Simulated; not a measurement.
# Run report: Al4Sb4BH3, geometry relaxation (part 1 of 3)

System: Al4Sb4BH3 (slab, 24 atoms in the cell).
Method: DFT PBE+D3(BJ), scalar-relativistic, plane waves, PAW, no spin polarisation.

The structure derives from an entry of the Crystallography Open Database. The input holds or restrains some coordinates. Forces given for the steps count only the free coordinates. It belongs to a series of runs on one base structure; here: 1 B2H6 a cell, flat, over a hollow Al-Sb site.

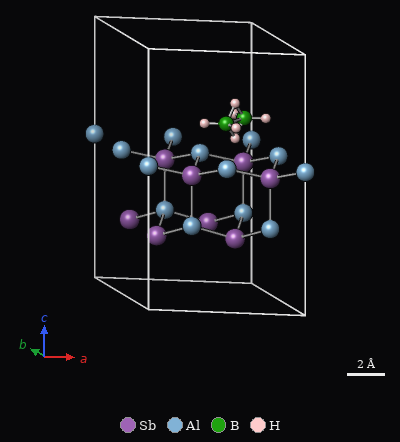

Figure 1. The starting structure (ball-and-stick view of the cell of the calculation, with the vacuum cut short, seen slightly off an axis). An atom can appear more than once, as a periodic image.

### Summary

```tsv
quantity	value
outcome	converged under the restraints of the input
electrons treated	156
free energy	−56583.6752 eV
work function, top face	5.13 eV
work function, bottom face	5.48 eV
Fermi energy	−1.746 eV
gap on the k-point mesh	none (metallic)
final volume	1597.84 Å³
work function (upper face)	5.13 eV
largest force (length of the vector) at the end, held atoms and coordinates included	0.673 eV/Å
hardware	4 threads of AMD EPYC (Zen 4), 16 GiB of memory available, shared host
wall time	4.5 min (CPU time 17 min)
peak memory	3.5 GiB
```

### Notes

The program warns: the exchange-correlation potential is rough where the density is thin.

### Input file
```yaml
crystal:
  lattice:
    - [8.6961437614, 0.0, 0.0]
    - [-4.3480718807, 7.5310814123, 0.0]
    - [0.0, 0.0, 24.3977322803]
  atoms:
    - { symbol: Sb, position: [0.1666666667, 0.8333333333, 0.3278993272] }
    - { symbol: Sb, position: [0.1666666667, 0.3333333333, 0.3278993272] }
    - { symbol: Sb, position: [0.6666666667, 0.8333333333, 0.3278993272] }
    - { symbol: Sb, position: [0.6666666667, 0.3333333333, 0.3278993272] }
    - { symbol: Al, position: [0.3333333333, 0.1666666667, 0.3642775629] }
    - { symbol: Al, position: [0.3333333333, 0.6666666667, 0.3642775629] }
    - { symbol: Al, position: [0.8333333333, 0.1666666667, 0.3642775629] }
    - { symbol: Al, position: [0.8333333333, 0.6666666667, 0.3642775629] }
    - { symbol: Sb, position: [0.3333333333, 0.6666666667, 0.4802518325] }
    - { symbol: Sb, position: [0.3333333333, 0.1666666667, 0.4802518325] }
    - { symbol: Sb, position: [0.8333333333, 0.6666666667, 0.4802518325] }
    - { symbol: Sb, position: [0.8333333333, 0.1666666667, 0.4802518325] }
    - { symbol: Al, position: [0.5, 0.0, 0.5093463792] }
    - { symbol: Al, position: [0.5, 0.5, 0.5093463792] }
    - { symbol: Al, position: [0.0, 0.0, 0.5093463792] }
    - { symbol: Al, position: [0.0, 0.5, 0.5093463792] }
    - { symbol: B, position: [0.7606908227, 0.4404330446, 0.5974693234] }
    - { symbol: B, position: [0.5726425107, 0.2262336221, 0.5974693234] }
    - { symbol: H, position: [0.6666666667, 0.3333333333, 0.6376369909] }
    - { symbol: H, position: [0.6666666667, 0.3333333333, 0.5573016558] }
    - { symbol: H, position: [0.7406736086, 0.5662566057, 0.5974693234] }
    - { symbol: H, position: [0.9046498883, 0.4557785096, 0.5974693234] }
    - { symbol: H, position: [0.4286834451, 0.2108881571, 0.5974693234] }
    - { symbol: H, position: [0.5926597247, 0.1004100609, 0.5974693234] }
basis:
  ecutwfc: 420
kpoints:
  mp_grid: { grid: [2, 2, 1] }
hamiltonian:
  xc: pbe
  dispersion: d3bj
scf:
  occupations: { method: gaussian, width: 0.05 }
output:
  forces: true
  eigenvalues: true
  write_density: true
  write_potential: true
  elf: true
  volumetric_format: npy
relax:
  adjacent_minimum: "off"
  f_tol: 0.04
  max_steps: 100
  constraints: [{ sites: [0, 1, 2, 3, 4, 5, 6, 7] }]
efield:
  axis: 3
  dipole_correction: true
  ramp_width: 0.04
```

Command:
```bash
dft run input.yaml --threads 4 --pin off --max-ram 12288MiB --backend cpu --events-out ev --progress --plain --runs-dir out
```

### The program's output
```
Engine: dft, x86_64-unknown-linux-gnu
Pseudopotentials: kind: paw
Pseudopotential: Sb, paw, valence charge 15, recommended cutoff 420 eV (normal), Sb.paw
Pseudopotential: Al, paw, valence charge 3, recommended cutoff 420 eV (normal), Al.paw
Pseudopotential: B, paw, valence charge 3, recommended cutoff 420 eV (normal), B.paw
Pseudopotential: H, paw, valence charge 1, recommended cutoff 420 eV (normal), H.paw
Functional definition: PBE
  parameter kappa = 0.804
  parameter beta = 0.06672455060314922
  exchange = pbe_x(kappa = kappa, mu = beta*pi^2/3)
  correlation = pbe_c(beta = beta)
Crystal: 24 atoms, lattice volume = 1597.841 Å³
Basis set: ecut = 420 eV, 31203 PW (Γ), exchange–correlation on 120×120×360 points (8 copies of the dense FFT grid, shifted against one another)
Bands: 102, of which v1, the nominal top of the filled ones, is band 78 counted from 1 (77 counted from 0)
Symmetry: 1 space group operations
Space group: P1 (ITA 1), of the structure as read, at distance tolerance 1.2e-4 Å
k-points: 4
Non-local potential: Sb, projectors of the file, l = 0: 2, l = 1: 2, l = 2: 2, l = 3: 2
Non-local potential: Al, projectors of the file, l = 0: 2, l = 1: 2, l = 2: 1
Non-local potential: B, projectors of the file, l = 0: 2, l = 1: 2, l = 2: 1
Non-local potential: H, projectors of the file, l = 0: 2, l = 1: 1
PAW form: soft (Blöchl's): semilocal exchange-correlation on the pseudo side does not see the compensation charge
PAW one-centre angular grid: Sb, 590 points (default); XC on 64 Gauss nodes
PAW one-centre angular grid: Al, 110 points (default); XC on 64 Gauss nodes
PAW one-centre angular grid: B, 110 points (default); XC on 64 Gauss nodes
PAW one-centre angular grid: H, 110 points (default); XC on 64 Gauss nodes
Initial density: superposition of atomic densities (neutral atoms: chi_scale 0, normalization atom), corrected by the library's trained network
Initial wavefunctions: pseudopotential atomic-orbital guess
Functional: x = pbe(κ = 0.804, μ = 0.2195149727645171), c = pbe(β = 0.06672455060314922)
SCF iter   1: F=—  HF=-56583.260924 eV  |F-HF|=—  |Δ(HF+E_count)|=         —  Δρ=3.49e-3  dr2=4.74e0  ethr=1.77e-3  p=0.420 e·Å  D=4.75e-2 V/Å  ΔV_dip=-1.16 eV  dr2_dipole=1.78e0  V_vac-E_F(+/−)=3.94/5.10 eV  ⟨swp⟩=10.0  Hψ=2048  notcnv=0  defer=24
efield: sawtooth ramp at fractional position 0.9628 (placed from the atoms, in the widest stretch of the axis that holds none; the zero of the levels goes with the place), width 0.0400; the density the first Hamiltonian is built on has a dipole p = 0.420 e·Å; the dipole correction subtracts the counter field D = 4.75e-2 V/Å, which shifts the + side's vacuum level by -1.16 eV against the − side's; the planar-averaged density in the ramp window peaks in size at 1.6e-5 e/Å³
preconditioner: auto → Resta (q_TF=auto, 1.851 Å⁻¹)  ε∞=2.1  [insulator: Δε(μ)=0.705 eV  Ē_g=7.647 eV  σ=0.050 eV  W_gap=1.00  n_scr=188 (ndim 8)  ℏωp=8.1 eV  f_vac=0.619  D(μ)=0.00/eV (n_scr^D=0)  ε∞_Penn≈2.1  vacuum switching on, ρ_ref=4.2e-3 e/Å³]
SCF iter   2: F=—  HF=-56590.052502 eV  |F-HF|=—  |Δ(HF+E_count)|=    6.79e0  Δρ=2.37e-2  dr2=2.39e2  ethr=1.77e-3  p=1.808 e·Å  D=2.05e-1 V/Å  ΔV_dip=-5.00 eV  dr2_dipole=9.13e1  V_vac-E_F(+/−)=1.48/6.48 eV  ⟨swp⟩=3.8  Hψ=671  notcnv=0  defer=66  recentre
preconditioner: auto → LDOS  [metal: Δε(μ)=0.041 eV  Ē_g=7.170 eV  σ=0.050 eV  W_gap=0.43  n_scr=188 (ndim 8)  ℏωp=8.0 eV  f_vac=0.619  D(μ)=34.05/eV (n_scr^D=212)  β→1.0]
SCF iter   3: F=—  HF=-56583.032946 eV  |F-HF|=—  |Δ(HF+E_count)|=    7.02e0  Δρ=2.82e-3  dr2=3.04e0  ethr=1.77e-3  p=0.501 e·Å  D=5.67e-2 V/Å  ΔV_dip=-1.38 eV  dr2_dipole=1.13e0  V_vac-E_F(+/−)=3.74/5.13 eV  ⟨swp⟩=3.8  Hψ=601  notcnv=0  defer=29
SCF iter   4: F=—  HF=-56582.760693 eV  |F-HF|=—  |Δ(HF+E_count)|=   2.72e-1  Δρ=1.80e-3  dr2=1.04e0  ethr=1.77e-3  p=0.667 e·Å  D=7.55e-2 V/Å  ΔV_dip=-1.84 eV  dr2_dipole=3.64e-1  V_vac-E_F(+/−)=3.38/5.23 eV  ⟨swp⟩=1.0  Hψ=472  notcnv=0  defer=49
SCF iter   5: F=—  HF=-56582.868810 eV  |F-HF|=—  |Δ(HF+E_count)|=   1.08e-1  Δρ=3.98e-3  dr2=4.69e0  ethr=6.64e-4  p=0.901 e·Å  D=1.02e-1 V/Å  ΔV_dip=-2.49 eV  dr2_dipole=1.70e0  V_vac-E_F(+/−)=2.89/5.37 eV  ⟨swp⟩=3.0  Hψ=447  notcnv=0  defer=63  recentre
SCF iter   6: F=—  HF=-56582.663792 eV  |F-HF|=—  |Δ(HF+E_count)|=   2.05e-1  Δρ=4.91e-4  dr2=2.28e-2  ethr=6.64e-4  p=0.761 e·Å  D=8.62e-2 V/Å  ΔV_dip=-2.10 eV  dr2_dipole=4.64e-3  V_vac-E_F(+/−)=3.11/5.21 eV  ⟨swp⟩=1.5  Hψ=475  notcnv=0  defer=66
SCF iter   7: F=—  HF=-56582.676077 eV  |F-HF|=—  |Δ(HF+E_count)|=   1.23e-2  Δρ=1.39e-3  dr2=6.02e-1  ethr=1.46e-5  p=0.796 e·Å  D=9.02e-2 V/Å  ΔV_dip=-2.20 eV  dr2_dipole=2.07e-1  V_vac-E_F(+/−)=2.99/5.19 eV  ⟨swp⟩=2.0  Hψ=479  notcnv=0  defer=66
SCF iter   8: F=—  HF=-56582.668792 eV  |F-HF|=—  |Δ(HF+E_count)|=   7.29e-3  Δρ=7.98e-4  dr2=1.78e-1  ethr=1.46e-5  p=0.748 e·Å  D=8.47e-2 V/Å  ΔV_dip=-2.07 eV  dr2_dipole=6.44e-2  V_vac-E_F(+/−)=3.10/5.17 eV  ⟨swp⟩=2.0  Hψ=427  notcnv=0  defer=66
SCF iter   9: F=—  HF=-56582.664009 eV  |F-HF|=—  |Δ(HF+E_count)|=   4.78e-3  Δρ=4.84e-4  dr2=6.40e-2  ethr=1.46e-5  p=0.760 e·Å  D=8.61e-2 V/Å  ΔV_dip=-2.10 eV  dr2_dipole=2.30e-2  V_vac-E_F(+/−)=3.07/5.17 eV  ⟨swp⟩=1.0  Hψ=472  notcnv=0  defer=66
SCF iter  10: F=—  HF=-56582.661848 eV  |F-HF|=—  |Δ(HF+E_count)|=   2.16e-3  Δρ=4.50e-5  dr2=1.61e-4  ethr=1.46e-5  p=0.774 e·Å  D=8.76e-2 V/Å  ΔV_dip=-2.14 eV  dr2_dipole=4.99e-5  V_vac-E_F(+/−)=3.03/5.17 eV  ⟨swp⟩=1.0  Hψ=342  notcnv=0  defer=66
SCF iter  11: F=—  HF=-56582.661886 eV  |F-HF|=—  |Δ(HF+E_count)|=   3.78e-5  Δρ=3.27e-5  dr2=2.98e-4  ethr=1.03e-7  p=0.775 e·Å  D=8.78e-2 V/Å  ΔV_dip=-2.14 eV  dr2_dipole=9.81e-5  V_vac-E_F(+/−)=3.03/5.17 eV  ⟨swp⟩=2.0  Hψ=447  notcnv=0  defer=66
SCF iter  12: F=—  HF=-56582.661884 eV  |F-HF|=—  |Δ(HF+E_count)|=   1.57e-6  Δρ=1.46e-5  dr2=4.25e-5  ethr=1.03e-7  p=0.775 e·Å  D=8.77e-2 V/Å  ΔV_dip=-2.14 eV  dr2_dipole=1.51e-5  V_vac-E_F(+/−)=3.03/5.17 eV  ⟨swp⟩=1.5  Hψ=344  notcnv=0  defer=66
SCF iter  13: F=-56582.661884 eV  HF=-56582.661884 eV  |F-HF|=1.92e-8  |Δ(HF+E_count)|=   4.53e-7  Δρ=3.75e-6  dr2=6.12e-7  ethr=2.56e-8  p=0.775 e·Å  D=8.78e-2 V/Å  ΔV_dip=-2.14 eV  dr2_dipole=4.64e-8  V_vac-E_F(+/−)=3.03/5.17 eV  ⟨swp⟩=28.0  Hψ=4114  notcnv=0
SCF 1 converged in 13 iterations: F = -56582.661884 eV  dr2 = 6.12e-7
  greatest PAW one-centre occupation: 0.995 electrons in one spin orbital (limit 2), on the Sb atom at site 9 (counted from 0), in its partial waves of l = 2
relax step   1: F+E_penalty+E_count = -56582.66188361 eV  Δ(F+E_penalty+E_count) = +0.000e0 eV  max|allowed force component| = 5.599e-1 eV/Å  Δτ_max = 0.0000 Å  (13 SCF iters, dr2 threshold 4.00e-5 eV, accepted)
Initial density: handed on by an earlier stage of this run
Initial wavefunctions: those handed on with the density
iter 1 solved again at ethr=6.21e-4 eV; its pass at ethr=3.10e-3 eV (dr2=9.68e-1 eV) is discarded
SCF iter   1: F=—  HF=-56583.003440 eV  |F-HF|=—  |Δ(HF+E_count)|=         —  Δρ=6.96e-3  dr2=9.95e-1  ethr=6.21e-4  p=0.775 e·Å  D=8.78e-2 V/Å  ΔV_dip=-2.14 eV  dr2_dipole=1.81e-1  V_vac-E_F(+/−)=3.07/5.21 eV  ⟨swp⟩=1.0  Hψ=1455  notcnv=0  defer=62
efield: sawtooth ramp at fractional position 0.9628 (handed on by an earlier solve), width 0.0400; the density the first Hamiltonian is built on has a dipole p = 0.775 e·Å; the dipole correction subtracts the counter field D = 8.78e-2 V/Å, which shifts the + side's vacuum level by -2.14 eV against the − side's; the planar-averaged density in the ramp window peaks in size at 6.5e-8 e/Å³
preconditioner: auto → LDOS  [metal: Δε(μ)=0.013 eV  Ē_g=7.348 eV  σ=0.050 eV  W_gap=0.15  n_scr=188 (ndim 8)  ℏωp=8.0 eV  f_vac=0.619  D(μ)=25.24/eV (n_scr^D=138)  β→1.0]
SCF iter   2: F=—  HF=-56582.843646 eV  |F-HF|=—  |Δ(HF+E_count)|=   1.60e-1  Δρ=2.05e-3  dr2=1.64e-1  ethr=6.21e-4  p=0.750 e·Å  D=8.49e-2 V/Å  ΔV_dip=-2.07 eV  dr2_dipole=3.50e-2  V_vac-E_F(+/−)=3.12/5.19 eV  ⟨swp⟩=3.0  Hψ=520  notcnv=0  defer=62
SCF iter   3: F=—  HF=-56582.867980 eV  |F-HF|=—  |Δ(HF+E_count)|=   2.43e-2  Δρ=9.38e-4  dr2=2.58e-2  ethr=1.05e-4  p=0.751 e·Å  D=8.50e-2 V/Å  ΔV_dip=-2.07 eV  dr2_dipole=9.69e-4  V_vac-E_F(+/−)=3.12/5.20 eV  ⟨swp⟩=3.0  Hψ=668  notcnv=0  defer=65
SCF iter   4: F=—  HF=-56582.864178 eV  |F-HF|=—  |Δ(HF+E_count)|=   3.80e-3  Δρ=4.81e-4  dr2=7.99e-3  ethr=1.65e-5  p=0.744 e·Å  D=8.43e-2 V/Å  ΔV_dip=-2.06 eV  dr2_dipole=1.23e-3  V_vac-E_F(+/−)=3.14/5.19 eV  ⟨swp⟩=2.0  Hψ=777  notcnv=0  defer=66
SCF iter   5: F=—  HF=-56582.863876 eV  |F-HF|=—  |Δ(HF+E_count)|=   3.02e-4  Δρ=2.26e-4  dr2=2.25e-3  ethr=5.12e-6  p=0.740 e·Å  D=8.38e-2 V/Å  ΔV_dip=-2.04 eV  dr2_dipole=1.03e-4  V_vac-E_F(+/−)=3.15/5.19 eV  ⟨swp⟩=2.0  Hψ=623  notcnv=0  defer=66
SCF iter   6: F=—  HF=-56582.863854 eV  |F-HF|=—  |Δ(HF+E_count)|=   2.12e-5  Δρ=1.21e-4  dr2=6.31e-4  ethr=1.44e-6  p=0.734 e·Å  D=8.31e-2 V/Å  ΔV_dip=-2.03 eV  dr2_dipole=3.77e-6  V_vac-E_F(+/−)=3.17/5.19 eV  ⟨swp⟩=2.0  Hψ=466  notcnv=0  defer=66
SCF iter   7: F=—  HF=-56582.863805 eV  |F-HF|=—  |Δ(HF+E_count)|=   4.95e-5  Δρ=8.16e-5  dr2=2.69e-4  ethr=4.04e-7  p=0.730 e·Å  D=8.27e-2 V/Å  ΔV_dip=-2.02 eV  dr2_dipole=1.74e-5  V_vac-E_F(+/−)=3.18/5.19 eV  ⟨swp⟩=2.0  Hψ=654  notcnv=0  defer=66
SCF iter   8: F=—  HF=-56582.863764 eV  |F-HF|=—  |Δ(HF+E_count)|=   4.06e-5  Δρ=4.56e-5  dr2=7.75e-5  ethr=1.73e-7  p=0.729 e·Å  D=8.25e-2 V/Å  ΔV_dip=-2.01 eV  dr2_dipole=1.56e-6  V_vac-E_F(+/−)=3.18/5.19 eV  ⟨swp⟩=2.0  Hψ=650  notcnv=0  defer=66
SCF iter   9: F=-56582.863765 eV  HF=-56582.863770 eV  |F-HF|=5.04e-6  |Δ(HF+E_count)|=   5.55e-6  Δρ=2.18e-5  dr2=1.77e-5  ethr=1.26e-8  p=0.728 e·Å  D=8.24e-2 V/Å  ΔV_dip=-2.01 eV  dr2_dipole=1.73e-6  V_vac-E_F(+/−)=3.18/5.19 eV  ⟨swp⟩=24.2  Hψ=4261  notcnv=0
SCF 2 converged in 9 iterations: F = -56582.863765 eV  dr2 = 1.77e-5
relax step   2: F+E_penalty+E_count = -56582.86376484 eV  Δ(F+E_penalty+E_count) = -2.019e-1 eV  max|allowed force component| = 5.297e-1 eV/Å  Δτ_max = 0.1947 Å  (9 SCF iters, dr2 threshold 1.96e-5 eV, accepted)
[... from here on the SCF iterations and repeated set-up lines of each step are left out, up to the last step ...]
SCF 3 converged in 11 iterations: F = -56583.002525 eV  dr2 = 9.69e-6
relax step   3: F+E_penalty+E_count = -56583.00252538 eV  Δ(F+E_penalty+E_count) = -1.388e-1 eV  max|allowed force component| = 1.711e-1 eV/Å  Δτ_max = 0.1932 Å  (11 SCF iters, dr2 threshold 1.75e-5 eV, accepted)
SCF 4 converged in 10 iterations: F = -56583.052815 eV  dr2 = 2.43e-6
relax step   4: F+E_penalty+E_count = -56583.05281519 eV  Δ(F+E_penalty+E_count) = -5.029e-2 eV  max|allowed force component| = 1.426e-1 eV/Å  Δτ_max = 0.2000 Å  (10 SCF iters, dr2 threshold 3.05e-6 eV, accepted)
SCF 5 converged in 9 iterations: F = -56583.066853 eV  dr2 = 1.64e-6
relax step   5: F+E_penalty+E_count = -56583.06685251 eV  Δ(F+E_penalty+E_count) = -1.404e-2 eV  max|allowed force component| = 1.338e-1 eV/Å  Δτ_max = 0.1828 Å  (9 SCF iters, dr2 threshold 2.12e-6 eV, accepted)
SCF 6 converged in 7 iterations: F = -56583.080527 eV  dr2 = 9.47e-6
relax step   6: F+E_penalty+E_count = -56583.08052733 eV  Δ(F+E_penalty+E_count) = -1.367e-2 eV  max|allowed force component| = 7.023e-2 eV/Å  Δτ_max = 0.0824 Å  (7 SCF iters, dr2 threshold 1.24e-5 eV, accepted)
SCF 7 converged in 10 iterations: F = -56583.087577 eV  dr2 = 5.78e-8
relax step   7: F+E_penalty+E_count = -56583.08757710 eV  Δ(F+E_penalty+E_count) = -7.050e-3 eV  max|allowed force component| = 6.891e-2 eV/Å  Δτ_max = 0.0949 Å  (10 SCF iters, accepted)
SCF 8 converged in 9 iterations: F = -56583.090422 eV  dr2 = 5.37e-8
relax step   8: F+E_penalty+E_count = -56583.09042219 eV  Δ(F+E_penalty+E_count) = -2.845e-3 eV  max|allowed force component| = 4.853e-2 eV/Å  Δτ_max = 0.0676 Å  (9 SCF iters, accepted)
SCF 9 converged in 9 iterations: F = -56583.092188 eV  dr2 = 6.34e-8
relax step   9: F+E_penalty+E_count = -56583.09218844 eV  Δ(F+E_penalty+E_count) = -1.766e-3 eV  max|allowed force component| = 3.782e-2 eV/Å  Δτ_max = 0.0814 Å  (9 SCF iters, accepted)
SCF 10 converged in 9 iterations: F = -56583.093744 eV  dr2 = 2.24e-8
relax step  10: F+E_penalty+E_count = -56583.09374395 eV  Δ(F+E_penalty+E_count) = -1.556e-3 eV  max|allowed force component| = 3.165e-2 eV/Å  Δτ_max = 0.0564 Å  (9 SCF iters, accepted)
SCF 11 converged in 10 iterations: F = -56583.097980 eV  dr2 = 7.27e-8
relax step  11: F+E_penalty+E_count = -56583.09797997 eV  Δ(F+E_penalty+E_count) = -4.236e-3 eV  max|allowed force component| = 8.112e-2 eV/Å  Δτ_max = 0.1660 Å  (10 SCF iters, accepted)
SCF 12 converged in 10 iterations: F = -56583.108418 eV  dr2 = 4.38e-7
relax step  12: F+E_penalty+E_count = -56583.10841775 eV  Δ(F+E_penalty+E_count) = -1.044e-2 eV  max|allowed force component| = 1.612e-1 eV/Å  Δτ_max = 0.1953 Å  (10 SCF iters, dr2 threshold 4.61e-6 eV, accepted)
SCF 13 converged in 9 iterations: F = -56583.131708 eV  dr2 = 1.85e-5
relax step  13: F+E_penalty+E_count = -56583.13170773 eV  Δ(F+E_penalty+E_count) = -2.329e-2 eV  max|allowed force component| = 2.616e-1 eV/Å  Δτ_max = 0.1981 Å  (9 SCF iters, dr2 threshold 2.60e-5 eV, accepted)
SCF 14 converged in 9 iterations: F = -56583.159169 eV  dr2 = 4.32e-5
relax step  14: F+E_penalty+E_count = -56583.15916943 eV  Δ(F+E_penalty+E_count) = -2.746e-2 eV  max|allowed force component| = 2.554e-1 eV/Å  Δτ_max = 0.1942 Å  (9 SCF iters, dr2 threshold 6.84e-5 eV, accepted)
SCF 15 converged in 9 iterations: F = -56583.190718 eV  dr2 = 3.43e-5
relax step  15: F+E_penalty+E_count = -56583.19071796 eV  Δ(F+E_penalty+E_count) = -3.155e-2 eV  max|allowed force component| = 4.157e-1 eV/Å  Δτ_max = 0.1951 Å  (9 SCF iters, dr2 threshold 6.21e-5 eV, accepted)
SCF 16 converged in 9 iterations: F = -56583.231474 eV  dr2 = 4.19e-5
relax step  16: F+E_penalty+E_count = -56583.23147381 eV  Δ(F+E_penalty+E_count) = -4.076e-2 eV  max|allowed force component| = 3.058e-1 eV/Å  Δτ_max = 0.1951 Å  (9 SCF iters, dr2 threshold 1.00e-4 eV, accepted)
SCF 17 converged in 9 iterations: F = -56583.301278 eV  dr2 = 1.50e-5
```
